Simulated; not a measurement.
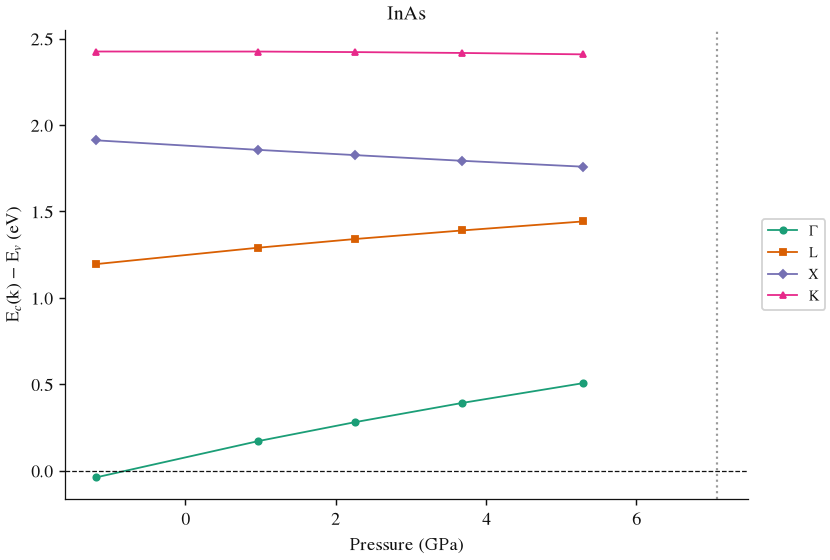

Lowest conduction level at each named k point, counted from the valence-band top at Γ. A negative value at Γ means that the s-like level, then filled, lies under the p-like triplet: the bands are inverted and there is no gap. One run is left out (dotted line).

System: zincblende InAs, space group F-43m (No. 216), 2 atoms in the primitive cell. The cell is scaled uniformly. Level of theory: r2SCAN, built-in PAW, no spin polarisation, no spin-orbit coupling, 8×8×8 k mesh, 500 eV cutoff.

| pressure | Γ (eV) | L (eV) | X (eV) | K (eV) | volume (Å³/atom) |
| --- | --- | --- | --- | --- | --- |
| −1.2 GPa | −0.04 | 1.19 | 1.91 | 2.43 | 29.14 |
| 1.0 GPa | 0.17 | 1.29 | 1.86 | 2.42 | 28.04 |
| 2.3 GPa | 0.28 | 1.34 | 1.83 | 2.42 | 27.49 |
| 3.7 GPa | 0.39 | 1.39 | 1.79 | 2.42 | 26.94 |
| 5.3 GPa | 0.51 | 1.44 | 1.76 | 2.41 | 26.39 |

Fill in the row for 7.1 GPa.

Fits through the other points give 0.61 eV at Γ (a parabola), 1.52 eV at L (a straight line), 1.71 eV at X (a straight line) and 2.41 eV at K (a straight line). The run itself gives 0.62, 1.50, 1.72 and 2.40 eV, within 0.02 eV of the estimates.

Which of these conduction levels is lowest, and does that change?

The lowest is the one at Γ, over the whole range.

Spin-orbit coupling is left out, which matters for In and As. The PAW data sets were made with another functional. LDA, GGA and most meta-GGA functionals understate gaps. Measured InAs has a positive gap at its own volume; this functional understates it.

Wall time of the runs with 2 atoms in the input: r2SCAN single point (5 runs), 5.3 to 7.8 s each on one thread of Intel Xeon at 2.3 GHz; r2SCAN band structure, 11 s on 2 threads of Intel Xeon at 2.7 GHz. Launch command of the longest: `dft run input.yaml --threads 2 --pin off --max-ram 5632MiB --backend cpu --events-out ev --progress --plain --runs-dir out`. Each time covers all that its run computed. The hosts were shared with other jobs. The program was a development build.
